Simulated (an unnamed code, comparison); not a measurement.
System: RhGe (orthorhombic MnP-type), space group Pnma (No. 62).

How it was computed, with the unnamed code: density functional and related methods for the ideal system with static nuclei, beside a published experiment.

method LDA; wave cutoff 420 eV; k mesh 6x12x6.

The measurement: single crystal X-ray diffraction; bulk crystal.

Predict the comparison of calculated and measured values of the lattice constant. The cases: a; b; c.

The mean deviation, computed less measured, is −0.065 Å and the mean absolute deviation 0.098 Å. The largest miss is that of c: 6.359 computed against 6.504 Å measured. The values, computed (measured): a 5.604 (5.704); b 3.264 (3.215); c 6.359 (6.504).

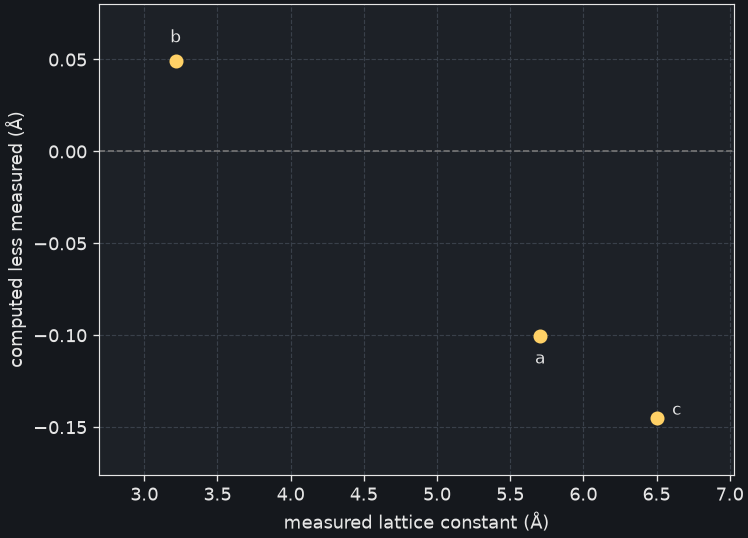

The deviations are plotted against the measured values.

Keep in mind: about the measurement of a: measurement temperature not stated; flux-grown crystal; same cell edge in the same Pnma setting; measured at an unstated temperature, computed with static nuclei; about the measurement of b: measurement temperature not stated; flux-grown crystal; same cell edge in the same Pnma setting; measured at an unstated temperature, computed with static nuclei; about the measurement of c: measurement temperature not stated; flux-grown crystal; same cell edge in the same Pnma setting; measured at an unstated temperature, computed with static nuclei.

Notes kept with the whole set of runs made for this paper; some concern runs or levels that aren't shown here:
- The levels differ in their occupations: smearing of 0.1 eV for LDA; smearing of 0.15 eV for PBEsol.
- Plain PBE (with or without D3, U or spin-orbit coupling) is not among the levels shown.
- r2SCAN is not among the levels shown.

Wall-clock times with 8 atoms in the input, where recorded: LDA single point, 8.4 s; PBEsol cell relaxation, 3.8 min; LDA cell relaxation, 4.1 min; PBEsol elastic-constant run, 41 min. They ran on 4 threads of Intel Xeon at 2.5 GHz (Skylake/Cascade Lake). Launch command: `dft run input.yaml --threads 4 --pin off --max-ram 10240MiB --backend cpu --events-out ev --progress --plain --runs-dir out`. This isn't a like-for-like benchmark. The hosts were shared, so the times are rough. The unnamed code was a development build.
